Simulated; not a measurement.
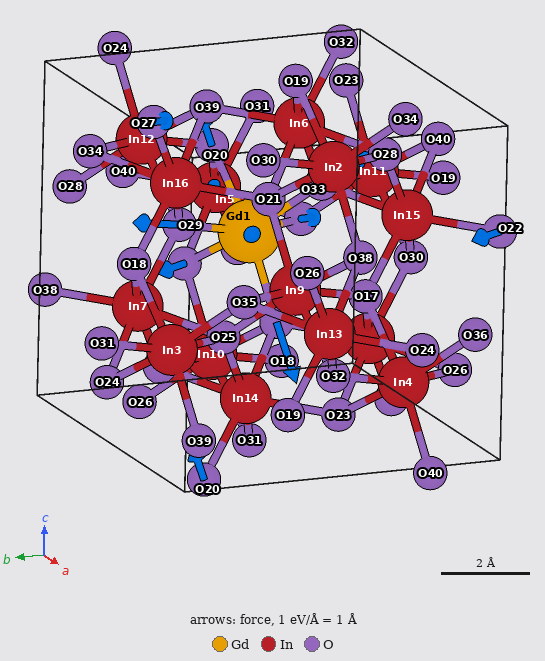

Starting geometry of a defect cell of composition GdIn₁₅O₂₄ with the computed forces as blue arrows. Style: ball-and-stick. Shown: the cell of the calculation, from a free direction.

Level of theory: DFT PBE, scalar-relativistic, plane waves, PAW. Set-up: plane-wave cutoff 420 eV; k-point mesh 2 × 2 × 2; occupations gaussian; smearing width 0.02 eV; mesh shifted by (0.5, 0.5, 0.5); collinear spin; atoms relaxed in a fixed cell; force threshold 0.03 eV/Å; at most 40 steps.

Q: Is this structure relaxed? If not, where do the atoms go?

A: It isn't relaxed: the largest force vector, on O atoms, is 1.50 eV/Å. The atoms end up moving mostly along the starting forces (cosine between the two patterns 0.85). The largest moves, 0.10 Å, are those of O atoms. Largest moves by element: O 0.10 Å, Gd 0.07 Å, In 0.03 Å. The cell doesn't change. Among the contacts that change: Gd–O 2.288 → 2.381 Å, Gd–In 3.164 → 3.256 Å, Gd–O 2.156 → 2.228 Å, In–O 2.288 → 2.237 Å. Among the angles between lasting bonds that change: O–Gd–O 159.8° → 156.3°, Gd–O–In 131.4° → 128.1°, In–O–In 131.4° → 134.2°. Over 3 geometry steps the energy falls by 0.324 eV per cell of the calculation. Largest force component: 1.3 eV/Å at the start, 0.026 eV/Å at the end. Cost: 74 s on 8 threads of Arm Neoverse V1, with other jobs on the host, peak memory 2.6 GiB.

Limits of the set-up: the periodic images lie only 8.1 Å apart, so the values are limited by the cell's size.
